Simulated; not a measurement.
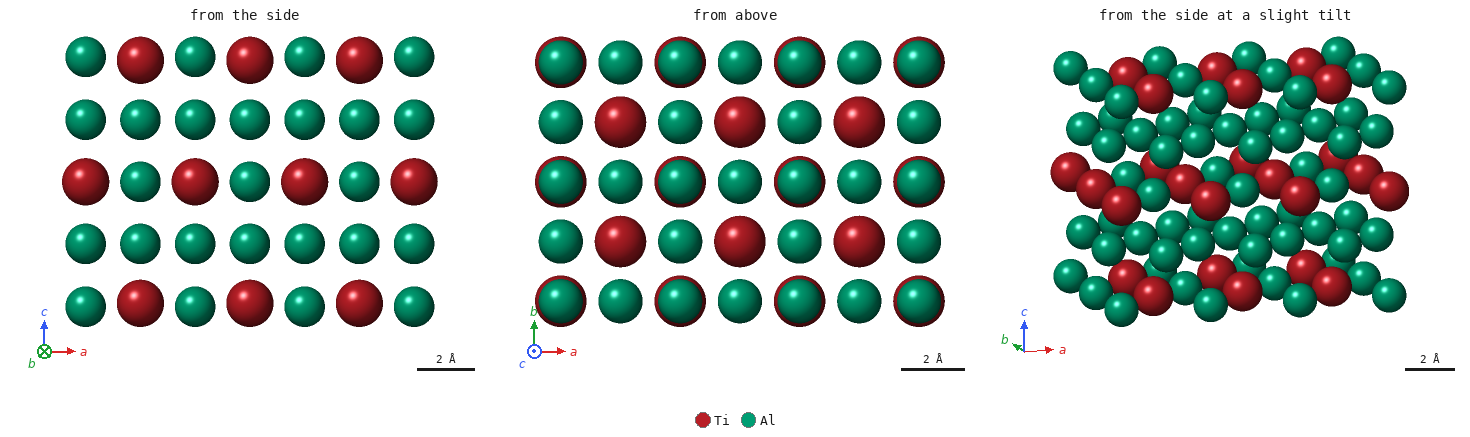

A spheres-only picture of a periodic slab, seen from the side, from above and from the side at a slight tilt. The surface normal points up in side views; the vacuum is left out. 3×2 cells are drawn in the plane, with atoms at the edges repeated.

The cell holds 3 Ti, 7 Al. The slab was cut from bulk TiAl3 (I4/mmm).

> What is exposed at the top and at the bottom?

The top face ends in Al and Ti, the bottom face in Al and Ti. The two faces are alike.

> How far does the slab extend along the normal?

About 9 Å from the lowest to the highest atom.

> What is the stacking of atomic planes, top to bottom?

Five planes: TiAl / Al / TiAl / Al / TiAl.

> Which surface of the bulk crystal is this?

(0 0 1).

Starting structure: a structure based on an entry of the Materials Project, from which, or from its relaxed cell, a slab was cut. The atoms were relaxed in a fixed cell with the program, DFT PBE, scalar-relativistic, plane waves, PAW.

Cost: the PBE relaxation behind this (10 atoms in its input) took 2.7 min on one thread of Intel Xeon at 2.5 GHz (Skylake/Cascade Lake), with a peak memory of 0.57 GiB. The host was shared, and the program was a development build.
